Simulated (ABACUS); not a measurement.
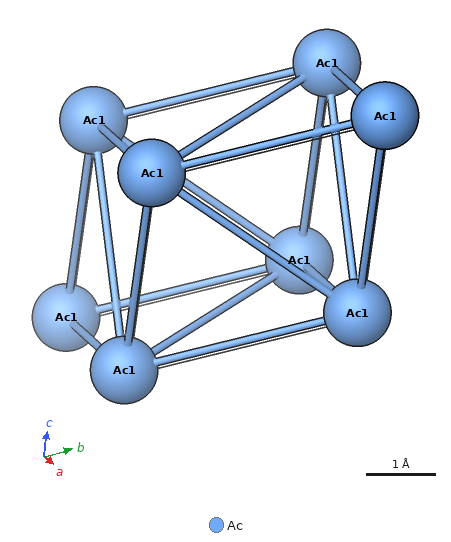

*The input geometry (ball-and-stick view of the reduced cell, seen slightly off an axis; atoms are numbered from 1 in the order of the input).*

**Converge calculation, with input and output: Ac (part 1 of 2)**

The run: converge calculation of Ac (P-1, 1 atom in the cell). Method and program: Kohn-Sham DFT of a periodic cell, PBEsol, PseudoDojo NC SR 0.4.1 PBE standard, unnamed-code NC actinides, no spin polarisation (ABACUS 3.10.1).

The structure derives from an entry of the Crystallography Open Database. It belongs to a series of runs on one base structure; here: mesh = 7.

### The input
```
INPUT_PARAMETERS
suffix              Ac
calculation         scf
basis_type          lcao
pseudo_dir          ./
orbital_dir         ./
symmetry            1
dft_functional      pbesol
ecutwfc             100
pseudo_rcut         10
nspin               1
nbands              15
ks_solver           genelpa
smearing_method     mv
smearing_sigma      0.00734986
scf_thr             1e-07
scf_nmax            100
mixing_type         broyden
mixing_beta         0.7
cal_force           1
cal_stress          1
out_mul             1
```

### File STRU
```
ATOMIC_SPECIES
Ac 227.0277 Ac.upf

NUMERICAL_ORBITAL
Ac_confined-atom_8au_3s2p3d1f.orb

LATTICE_CONSTANT
1.8897261246

LATTICE_VECTORS
-0.0081250000 2.6028010000 2.6881350000
2.7090410000 -0.0478970000 2.7279070000
2.6269320000 2.5604640000 0.0342120000

ATOMIC_POSITIONS
Direct

Ac
0.0
1
0.0400620000 -0.0564650000 0.0776800000 1 1 1
```

### File KPT
```
K_POINTS
0
Gamma
7 7 7 0 0 0
```

Run as:
```bash
OMP_NUM_THREADS=1 mpirun -np 4 abacus > log
```

### What the program printed
```
ABACUS v3.10.1

               Atomic-orbital Based Ab-initio Computation at UStc

 ------------------------------------------------------------------------------------

 READING GENERAL INFORMATION
                           global_out_dir = OUT.Ac/
                           global_in_card = INPUT
                               pseudo_dir = ./
                              orbital_dir = ./
                                    DSIZE = 4
                                    GSIZE = 1

 READING UNITCELL INFORMATION
                                    ntype = 1
                  lattice constant (Bohr) = 1.88973
              lattice constant (Angstrom) = 1

 READING ATOM TYPE 1
                               atom label = Ac
                      L=0, number of zeta = 3
                      L=1, number of zeta = 2
                      L=2, number of zeta = 3
                      L=3, number of zeta = 1
             number of atom for this type = 1

                        TOTAL ATOM NUMBER = 1
DIRECT COORDINATES
    atom                   x                   y                   z     mag                  vx                  vy                  vz
taud_Ac1            0.0400620000        0.9435350000        0.0776800000  0.0000        0.0000000000        0.0000000000        0.0000000000

                          Volume (Bohr^3) = 252.735
                             Volume (A^3) = 37.4514

 Lattice vectors: (Cartesian coordinate: in unit of a_0)
            -0.008125             +2.6028            +2.68813
             +2.70904           -0.047897            +2.72791
             +2.62693            +2.56046           +0.034212
 Reciprocal vectors: (Cartesian coordinate: in unit of 2 pi/a_0)
            -0.186544           +0.188867            +0.18857
            +0.181403           -0.188559           +0.183122
            +0.193022           +0.195037           -0.188262
 The esolver type has been set to : ksdft_lcao

                PAO radial cut off (Bohr) = 10

 Read in pseudopotential file is Ac.upf
                     pseudopotential type = NC
          exchange-correlation functional = PBE
                 nonlocal core correction = 1
                        valence electrons = 21
                                     lmax = 3
                           number of zeta = 5
                     number of projectors = 8
                           L of projector = 0
                           L of projector = 0
                           L of projector = 1
                           L of projector = 1
                           L of projector = 2
                           L of projector = 2
                           L of projector = 3
                           L of projector = 3
 XC functional updated to : pbesol
          exchange-correlation functional = PBESOL
     initial pseudo atomic orbital number = 15

 SETUP THE ELECTRONS NUMBER
            electron number of element Ac = 21
      total electron number of element Ac = 21
            AUTOSET number of electrons:  = 21
                           occupied bands = 11
                                   NLOCAL = 31
                                   NBANDS = 15
                                   NBANDS = 15
                                   NLOCAL = 31

%%%%%%%%%%%%%%%%%%%%%%%%%%%%%%%%%%%%%%%%%%%%%%%%%%%%%%%%%%%%%%%%%%%%%%%%%%%%%%%%%%%%%%%%%%%%%%%%%%%%%%%%%%
 Warning: the number of valence electrons in pseudopotential > 3 for Ac: [Rn] 6d1 7s2
 Pseudopotentials with additional electrons can yield (more) accurate outcomes, but may be less efficient.
 If you're confident that your chosen pseudopotential is appropriate, you can safely ignore this warning.
%%%%%%%%%%%%%%%%%%%%%%%%%%%%%%%%%%%%%%%%%%%%%%%%%%%%%%%%%%%%%%%%%%%%%%%%%%%%%%%%%%%%%%%%%%%%%%%%%%%%%%%%%%

 SETUP THE PLANE WAVE BASIS
 energy cutoff for charge/potential (unit:Ry) = 400
            fft grid for charge/potential = [ 45, 48, 45 ]
                        fft grid division = [ 3, 4, 3 ]
        big fft grid for charge/potential = [ 15, 12, 15 ]
                                     nbxx = 720
                                     nrxx = 25920

 SETUP PLANE WAVES FOR CHARGE/POTENTIAL
                    number of plane waves = 34141
                         number of sticks = 1411

 PARALLEL PW FOR CHARGE/POTENTIAL
     PROC   COLUMNS(POT)             PW
        1            353           8536
        2            353           8536
        3            352           8534
        4            353           8535
 --------------- sum -------------------
        4           1411          34141
                            number of |g| = 7523
                                  max |g| = 36.1764
                                  min |g| = 0

----------- Double Check Mixing Parameters Begin ------------
mixing_type: broyden
mixing_beta: 0.7
mixing_gg0: 1
mixing_gg0_min: 0.1
mixing_ndim: 8
----------- Double Check Mixing Parameters End ------------

 LATTICE VECTORS: (CARTESIAN COORDINATE: IN UNIT OF A0)
            -0.008125             +2.6028            +2.68813
             +2.70904           -0.047897            +2.72791
             +2.62693            +2.56046           +0.034212
                       right hand lattice = 1
                                   NORM_A = 3.74175
                                   NORM_B = 3.84482
                                   NORM_C = 3.6685
                           ALPHA (DEGREE) = 59.8367
                           BETA  (DEGREE) = 60.6165
                           GAMMA (DEGREE) = 60.0317

 The lattice vectors have been changed (STRU_SIMPLE.cif)

(for optimal symmetric configuration:)
                             BRAVAIS TYPE = 14
                     BRAVAIS LATTICE NAME = 14. Triclinic cell
                                    ibrav = 14
                                    IBRAV = 14
                                  BRAVAIS = TRICLINIC CELL
                       LATTICE CONSTANT A = 3.74014
                                B/A RATIO = 1.42919
                                C/A RATIO = 1.00043
                               COS(ALPHA) = 0.00396994
                                COS(BETA) = 0.519177
                               COS(GAMMA) = 0.694737
Original cell was already a primitive cell.
                        ROTATION MATRICES = 2
              PURE POINT GROUP OPERATIONS = 1
                   SPACE GROUP OPERATIONS = 2
                              POINT GROUP = C_1
                                       C2 = 0
                                       C3 = 0
                                       C4 = 0
                                       C6 = 0
                                       S1 = 0
                                       S3 = 0
                                       S4 = 0
                                       S6 = 0
               POINT GROUP IN SPACE GROUP = S_2

 SETUP K-POINTS
                                    nspin = 1
                   Input type of k points = Monkhorst-Pack(Gamma)
                                   nkstot = 343
                       right hand lattice = 1
(for reciprocal lattice: )
                             BRAVAIS TYPE = 14
                     BRAVAIS LATTICE NAME = 14. Triclinic cell
                                    ibrav = 14
                       right hand lattice = 1
(for k-lattice: )
                             BRAVAIS TYPE = 14
                     BRAVAIS LATTICE NAME = 14. Triclinic cell
                                    ibrav = 14
                       right hand lattice = 1
                        ROTATION MATRICES = 2
                               nkstot_ibz = 172
K-POINTS REDUCTION ACCORDING TO SYMMETRY
     IBZ    DIRECT_X    DIRECT_Y    DIRECT_Z  WEIGHT  ibz2bz
       1  0.00000000  0.00000000  0.00000000  0.0029       0
       2  0.14285714  0.00000000  0.00000000  0.0058       1
       3  0.28571429  0.00000000  0.00000000  0.0058       2
       4  0.42857143  0.00000000  0.00000000  0.0058       3
       5  0.00000000  0.14285714  0.00000000  0.0058       7
       6  0.14285714  0.14285714  0.00000000  0.0058       8
       7  0.28571429  0.14285714  0.00000000  0.0058       9
       8  0.42857143  0.14285714  0.00000000  0.0058      10
       9  0.42857143 -0.14285714  0.00000000  0.0058      11
      10  0.28571429 -0.14285714  0.00000000  0.0058      12
      11 -0.14285714  0.14285714  0.00000000  0.0058      13
      12  0.00000000  0.28571429  0.00000000  0.0058      14
      13  0.14285714  0.28571429  0.00000000  0.0058      15
      14  0.28571429  0.28571429  0.00000000  0.0058      16
      15  0.42857143  0.28571429  0.00000000  0.0058      17
      16  0.42857143 -0.28571429  0.00000000  0.0058      18
      17 -0.28571429  0.28571429  0.00000000  0.0058      19
      18 -0.14285714  0.28571429  0.00000000  0.0058      20
      19  0.00000000  0.42857143  0.00000000  0.0058      21
      20  0.14285714  0.42857143  0.00000000  0.0058      22
      21  0.28571429  0.42857143  0.00000000  0.0058      23
      22  0.42857143  0.42857143  0.00000000  0.0058      24
      23 -0.42857143  0.42857143  0.00000000  0.0058      25
      24 -0.28571429  0.42857143  0.00000000  0.0058      26
      25 -0.14285714  0.42857143  0.00000000  0.0058      27
      26  0.00000000  0.00000000  0.14285714  0.0058      49
      27  0.14285714  0.00000000  0.14285714  0.0058      50
      28  0.28571429  0.00000000  0.14285714  0.0058      51
      29  0.42857143  0.00000000  0.14285714  0.0058      52
      30  0.42857143  0.00000000 -0.14285714  0.0058      53
[... 142 further k points ...]

                               nkstot now = 172
[... K-POINTS DIRECT COORDINATES: 172 rows ...]

           k-point number in this process = 172
       minimum distributed K point number = 172
[... stars of the k points ...]

[... K-POINTS CARTESIAN COORDINATES: 172 rows ...]

[... K-POINTS DIRECT COORDINATES: 172 rows ...]

 SETUP PLANE WAVES FOR WAVE FUNCTIONS
     energy cutoff for wavefunc (unit:Ry) = 100
              fft grid for wave functions = [ 45, 48, 45 ]
                    number of plane waves = 5519
                         number of sticks = 427

 PARALLEL PW FOR WAVE FUNCTIONS
     PROC   COLUMNS(POT)             PW
        1            107           1380
        2            107           1380
        3            107           1380
        4            106           1379
 --------------- sum -------------------
        4            427           5519

 SET NONLOCAL PSEUDOPOTENTIAL PROJECTORS
 max number of nonlocal projetors among all species is 8

 -------------------------------------------
 SELF-CONSISTENT
 -------------------------------------------

 SETUP SEARCHING RADIUS FOR PROGRAM TO SEARCH ADJACENT ATOMS
                  longest orb rcut (Bohr) = 8
   longest nonlocal projector rcut (Bohr) = 2.22
                     search radius (Bohr) = 20.4
              searching radius is (Bohr)) = 20.4
         searching radius unit is (Bohr)) = 1.89
                         PeriodicBoundary = 1
                        Radius(unit:lat0) = 10.8
                                   glayer = [ 5, 5, 5 ]
                             glayer_minus = [ 4, 4, 4 ]

Find the coordinate range of the input atom(unit:lat0).
                                  min_tau = [ -18.6, -20.6, -19.1 ]
                                  max_tau = [ 24.1, 21.1, 24.5 ]
                                BoxNumber = [ 9, 9, 9 ]

 SETUP EXTENDED REAL SPACE GRID FOR GRID INTEGRATION
                          real space grid = [ 45, 48, 45 ]
                 big cell numbers in grid = [ 15, 12, 15 ]
             meshcell numbers in big cell = [ 3, 4, 3 ]
                        extended fft grid = [ 21, 17, 22 ]
                dimension of extened grid = [ 58, 47, 60 ]
                            UnitCellTotal = 125
              Atom number in sub-FFT-grid = 1
    Local orbitals number in sub-FFT-grid = 31
                                ParaV.nnr = 21760
                                 init_chg = atomic
```
